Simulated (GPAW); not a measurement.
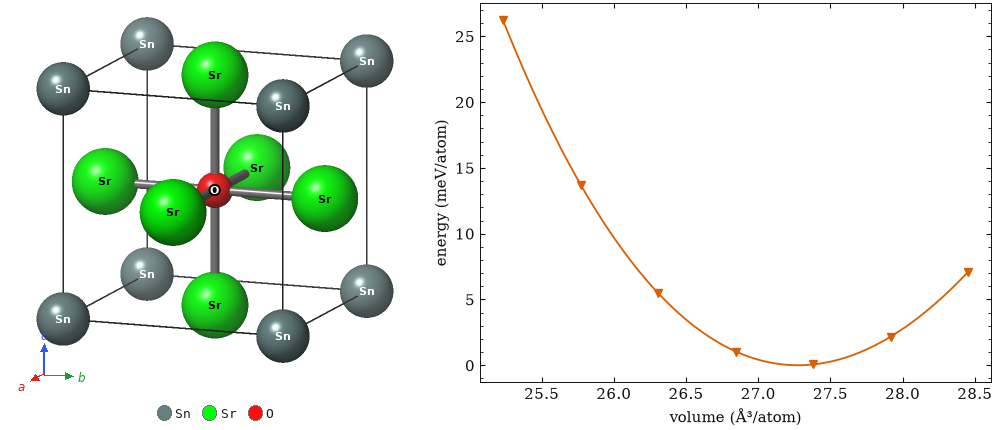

Plotted: energy against volume for Sr₃SnO, space group Pm-3m (No. 221). The conventional cell is drawn beside the plot.

Cell as given: a = 5.120 Å, b = 5.120 Å, c = 5.120 Å, α = 90.00°, β = 90.00°, γ = 90.00°; 5 atoms.

Method: PAW DFT in plane waves, on a grid or in atomic orbitals, no spin polarisation; energies at scaled volumes of the given cell, shape and fractions fixed, counted from the fit's minimum, third-order Birch-Murnaghan fit (GPAW 26.7.0). Level: optB88-vdW.

- k mesh: 4×4×4
- occupations: Fermi–Dirac
- smearing width: 0.05 eV
- potentials: GPAW PAW data sets (gpaw data 1.2.1)
- wave cutoff: 800 eV
- program settings: basis pw

Give the fitted equation-of-state parameters.

A third-order Birch–Murnaghan fit gives V0 = 27.27 Å³/atom, B0 = 48 GPa and B′ = 4.2.

Cost: the optB88-vdW equation of state behind this (5 atoms in its input) took 6.7 min (wall time) on one thread of Intel Xeon Platinum 8259CL (Skylake/Cascade Lake). The host was shared with other jobs, which can slow a run.
